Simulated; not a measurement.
## Electronic structure of NiMo3S4 in real space

Input

```
crystal:
  lattice:
    - [6.416731, 0.0, 0.0]
    - [-0.160273, 6.567146, 0.0]
    - [-0.804887, -0.960969, 6.469486]
  atoms:
    - { symbol: Ni, position: [0.165246, 0.908474, 0.943213], spin: 2.0 }
    - { symbol: Ni, position: [0.834754, 0.091526, 0.056787], spin: 2.0 }
    - { symbol: Mo, position: [0.458022, 0.603287, 0.793177], spin: 1.0 }
    - { symbol: Mo, position: [0.780553, 0.456266, 0.590267], spin: 1.0 }
    - { symbol: Mo, position: [0.407811, 0.212825, 0.535454], spin: 1.0 }
    - { symbol: Mo, position: [0.592189, 0.787175, 0.464546], spin: 1.0 }
    - { symbol: Mo, position: [0.219447, 0.543734, 0.409733], spin: 1.0 }
    - { symbol: Mo, position: [0.541978, 0.396713, 0.206823], spin: 1.0 }
    - { symbol: S, position: [0.641849, 0.280877, 0.855632] }
    - { symbol: S, position: [0.14294, 0.386191, 0.718386] }
    - { symbol: S, position: [0.802837, 0.811554, 0.806846] }
    - { symbol: S, position: [0.269577, 0.877091, 0.6302] }
    - { symbol: S, position: [0.730423, 0.122909, 0.3698] }
    - { symbol: S, position: [0.197163, 0.188446, 0.193154] }
    - { symbol: S, position: [0.85706, 0.613809, 0.281614] }
    - { symbol: S, position: [0.358151, 0.719123, 0.144368] }
basis:
  ecutwfc: 420
kpoints:
  mp_grid: { grid: [6, 6, 6] }
hamiltonian:
  xc: pbe
scf:
  occupations: { method: gaussian, width: 0.1 }
output:
  forces: true
  stress: true
  eigenvalues: true
  populations: true
  write_density: true
  write_potential: true
  elf: true
  volumetric_format: npy
magnetization:
  spin_polarized: true
```

Run with:

```sh
dft run input.yaml --threads 4 --pin off --max-ram 7168MiB --backend cpu --events-out ev --progress --plain --runs-dir out
```

Below, planes, directions and counts refer to the conventional cell (a = 6.42 Å, b = 6.57 Å, c = 6.59 Å, α = 98.21°, β = 97.02°, γ = 91.40°).

Space group P-1; a cell that goes back to a database of computed crystals (as listed there, or changed since), not necessarily the ambient phase; not relaxed (largest force 0.4 eV/Å); computed pressure about −3 GPa in this cell; the program warned that a starting moment wasn't kept; spin-polarised, but the moments vanished.

Method: DFT PBE, scalar-relativistic, plane waves, PAW.

Core electrons are frozen (PAW), and the valence fields are smoothed inside the atomic spheres.

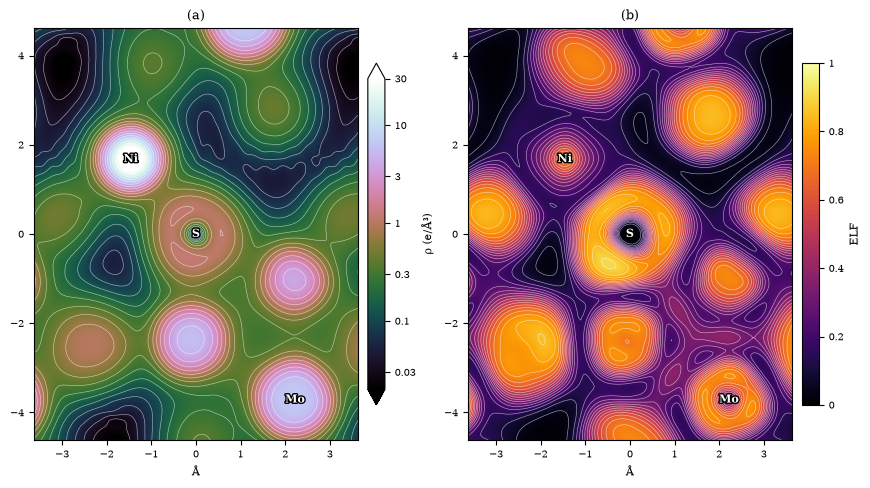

Figure 1. (a) valence charge density (pseudo); (b) electron localisation function on the (101̄) plane of the conventional cell.

Describe what can be read from this map.

Answer. The section cuts through Ni, Mo and S sites. Atoms just off the plane (Mo, 0.4 Å away and S, 0.7 Å away) can leave unmarked features too. Ni–S (2.23 Å): ρ at the midpoint is about 0.6 e/Å³; the ELF peaks at about 0.85 in the valence shell of S, 0.8 Å from its nucleus, and is about 0.45 at the midpoint. Between the atoms the lowest density in this plane is 0.02 e/Å³. The features right at Ni and Mo lie inside the PAW spheres, where the map follows smoothed inner orbitals and isn't to be read closely.

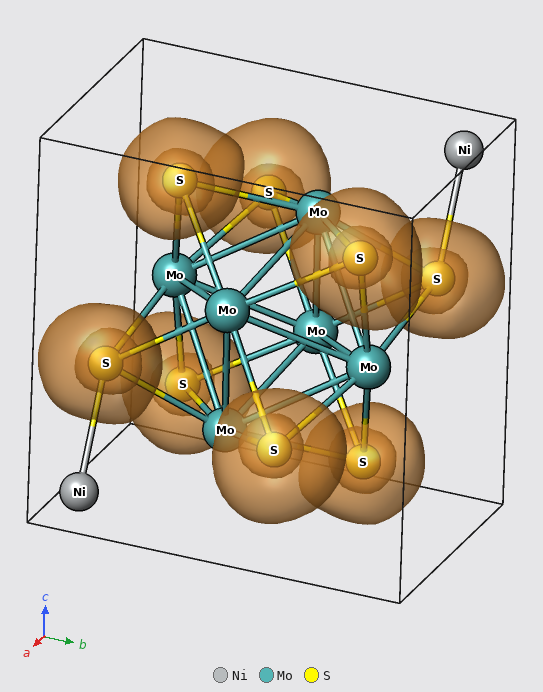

Figure 2. Isosurface of the ELF at 0.7 (orange), seen slightly off an axis. Core shells and regions of very low density are left out. Sticks mark near contacts.

Describe the localisation domains.

Answer. The ELF exceeds this value in eight regions wrapped around S (the valence shell of each), counted in one cell of 16 atoms. Any copies at cell faces, edges or corners count once. Along the contacts the grid gives the following. Mo–S (2.40 Å): the ELF peaks at about 0.85 in the valence shell of S, 0.8 Å from its nucleus, and is about 0.35 at the midpoint.

Does the calculation make it a metal, or give it a gap?

Answer. It has no gap at the Fermi level in this calculation; for some compounds with open d or f shells that is a failure of the functional, or of the magnetic order tried, and not a property.

Cost: the PBE single point behind this (16 atoms in its input) took 8.6 min on 4 threads of Arm Neoverse N1, with a peak memory of 3.9 GiB. The host was shared, so the time is rough. The program was a development build.
